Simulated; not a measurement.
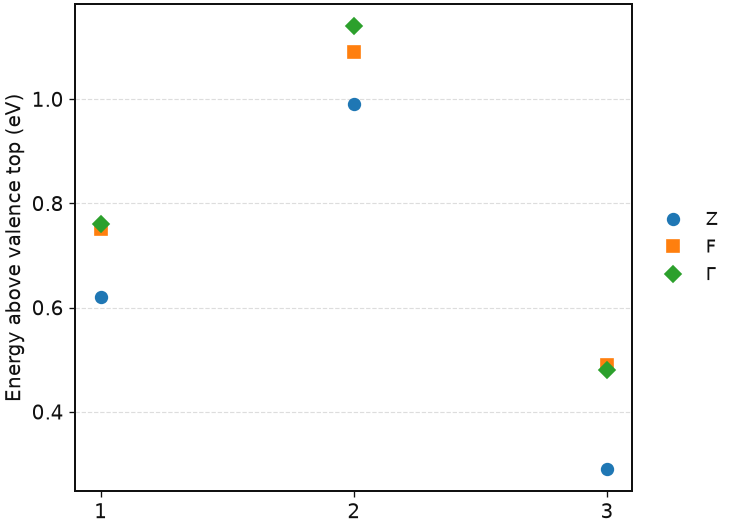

Lowest conduction level at each named k point, counted from the valence-band top at Z, by several methods on one cell of GaGeTe, space group R-3m, 6 atoms in the primitive cell, relaxed with r2SCAN+rVV10, then under +1.62 % uniaxial z strain; a = 4.054 Å, c = 35.571 Å (hexagonal axes). All runs are without spin-orbit coupling and carry no moments. Points keep the names that they have in the unstrained cell. The names follow the standardised cell of this lattice; in reduced coordinates of the cell that was run, Z is (0.5, 0.5, 0.5) and F is (0.5, 0, 0.5).

**Which column is which method? They are HSE06, r2SCAN and PBE.**

1 is r2SCAN; 2 is HSE06; 3 is PBE.

| method | program | Z (eV) | F (eV) | Γ (eV) |
| --- | --- | --- | --- | --- |
| PBE | unnamed code | 0.29 | 0.49 | 0.48 |
| r2SCAN | unnamed code | 0.62 | 0.75 | 0.76 |
| HSE06 | unnamed code | 0.99 | 1.09 | 1.14 |

**Does HSE06 shift these levels rigidly from PBE?**

The shifts are +0.70 eV at Z, +0.60 eV at F and +0.66 eV at Γ, and at points that aren't plotted +0.62 eV (L): over the named points that both runs hold, a spread of 0.10 eV on a mean of 0.65 eV, so one shift describes them only roughly.

Settings. PBE: built-in PAW set, 8×8×8 k mesh, 420 eV cutoff, Fermi-Dirac smearing of 0.02 eV. r2SCAN: built-in PAW set, 8×8×8 k mesh, 500 eV cutoff, fixed occupations. HSE06: built-in PAW set, 4×4×4 k mesh, 420 eV cutoff, fixed occupations.

The cell comes from a database of computed structures, and whether it is the stable form of this composition wasn't checked. Spin-orbit coupling is left out, which matters for Te and Ge. LDA, GGA and most meta-GGA functionals understate gaps. r2SCAN and HSE06: the PAW data sets were made with another functional. HSE06: the k mesh is coarse, so the values aren't converged, least of all with exact exchange. The names follow the standardised cell of this lattice; in reduced coordinates of the cell that was run, L is (0.5, 0, 0).

Wall-clock times with 6 atoms in the input: PBE single point, 12 s; r2SCAN single point, 26 s; HSE06 single point, 3.4 min. They ran on 4 threads of Arm Neoverse V1. Launch command: `dft run input.yaml --threads 4 --pin off --max-ram 4608MiB --backend cpu --events-out ev --progress --plain --runs-dir out`. This isn't a like-for-like benchmark. The hosts were shared, and the program was a development build.
